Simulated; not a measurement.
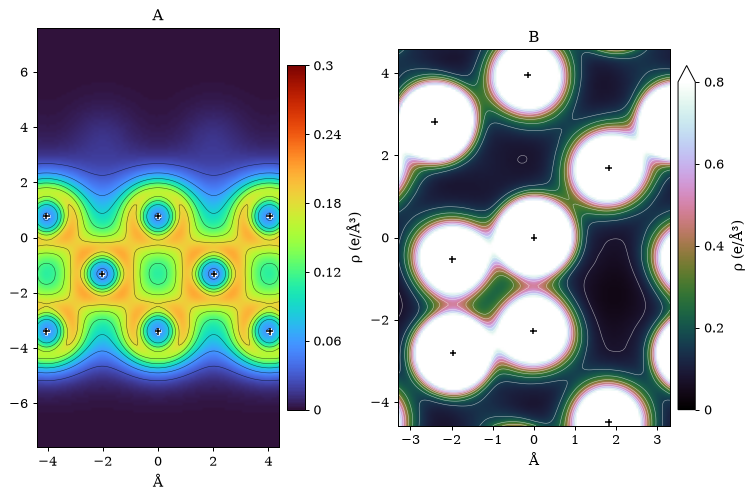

The valence charge density (pseudo) of 2 systems, each on a plane through atoms (crosses mark nuclei in the plane).

Level of theory: DFT PBE, scalar-relativistic, plane waves, PAW.

System 1: Hf$_{3}$N$_{4}$, the (010) plane of the conventional cell. Space group Cm; a point of a scan over the structure, not its minimum; a cell that goes back to a database of computed crystals (as listed there, or changed since), not necessarily the ambient phase; not relaxed (largest force 1.5 eV/Å); computed pressure about 3 GPa in this cell; PAW files of the earlier set (soft_1).

```
Hf N
1.0
     0.00000    5.91347    0.00000
    -3.41414    0.00000    0.00000
     0.00000   -1.97116    8.44988
Hf N
6 8
Direct
  0.74598 0.50000 0.66607
  0.24598 0.00000 0.66607
  0.30194 0.50000 0.33393
  0.80194 0.00000 0.33393
  0.44893 0.50000 0.00000
  0.94893 0.00000 0.00000
  0.11978 0.50000 0.86576
  0.61978 0.00000 0.86576
  0.38992 0.50000 0.60318
  0.88992 0.00000 0.60318
  0.65447 0.50000 0.39682
  0.15447 0.00000 0.39682
  0.87594 0.50000 0.13424
  0.37594 0.00000 0.13424
```

System 2: Al (slab), the (11̄0) plane of the calculation cell, a cut from vacuum to vacuum. A point of a scan over the structure, not its minimum; not relaxed (largest force 0.7 eV/Å); computed without spin polarisation; PAW files of the earlier set (soft_1).

```xyz
13
Lattice="5.7135 0.0000 0.0000 0.0000 5.7135 0.0000 0.0000 0.0000 19.6747" Properties=species:S:1:pos:R:3 pbc="T T T"
Al    1.4284    1.4284    4.0001
Al    1.4284    4.2851    4.0001
Al    4.2851    1.4284    4.0001
Al    4.2851    4.2851    4.0001
Al    0.0000    0.0000    6.0848
Al    0.0000    2.8568    6.0848
Al    2.8568    0.0000    6.0848
Al    2.8568    2.8568    6.0848
Al    1.4284    1.4284    8.1746
Al    1.4284    4.2851    8.1746
Al    4.2851    1.4284    8.1746
Al    4.2851    4.2851    8.1746
Al    1.4284    1.4284   10.8010
```

Which map belongs to which system?

Answer. Panel A is system 2, Al: the plane holds Al. Al–Al (2.90 Å): ρ at the midpoint is about 0.19 e/Å³. Panel B is system 1, Hf$_{3}$N$_{4}$: the plane holds Hf and N. Hf–N (2.05 Å): ρ is about 0.82 e/Å³ halfway.

Wall time of the runs: PBE relaxation (13 atoms), 27 s on 4 threads; PBE single point (7 atoms), 3.8 min on 2 threads. They ran on Arm Neoverse N1. Launch command of the longer: `dft run input.yaml --threads 2 --pin off --max-ram 4096MiB --backend cpu --events-out ev --progress --plain --runs-dir out`. The times give a sense of scale, and aren't a controlled comparison. The hosts were shared, and the program was a development build.
